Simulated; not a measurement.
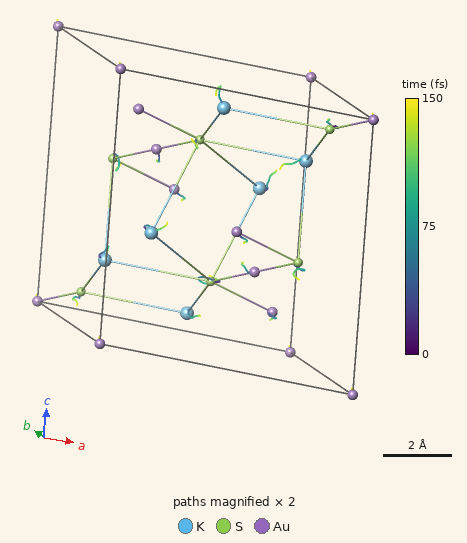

First-principles dynamics of an 18-atom cell of KAuS (set up in Cmcm), 150 fs long. Lines trace each atom's path, coloured by time; spheres stand at the starting positions. The excursions are magnified 2 times. Seen slightly off an axis in the simulation cell.

Computed with DFT PBEsol, scalar-relativistic, plane waves, PAW. Settings: plane-wave cutoff 420 eV; k-point mesh 2 × 2 × 2; Fermi-Dirac smearing 0.0388 eV; volume 1.01 times that of the reference crystal; Langevin thermostat (NVT); set temperature 450 K; time step 6 fs; friction 0.02 per fs.

Q: What do the traces tell about the motion?

A: Root-mean-square distances from the starting positions over the second half, with the common drift of all atoms taken out: K 0.28 Å, S 0.17 Å, Au 0.17 Å. The run lasts only 150 fs, too short to tell vibration from diffusion. The time step of 6 fs is long for the fastest vibrations here (lightest element sulfur).

Timing: the PBEsol dynamics run behind this (18 atoms in its input) took 80 s of wall time on 4 threads (processor not recorded). The command was `dft run input.yaml --threads 4 --pin off --max-ram 5120MiB --backend cpu --events-out ev --progress --plain --runs-dir out`. The program was a development build.
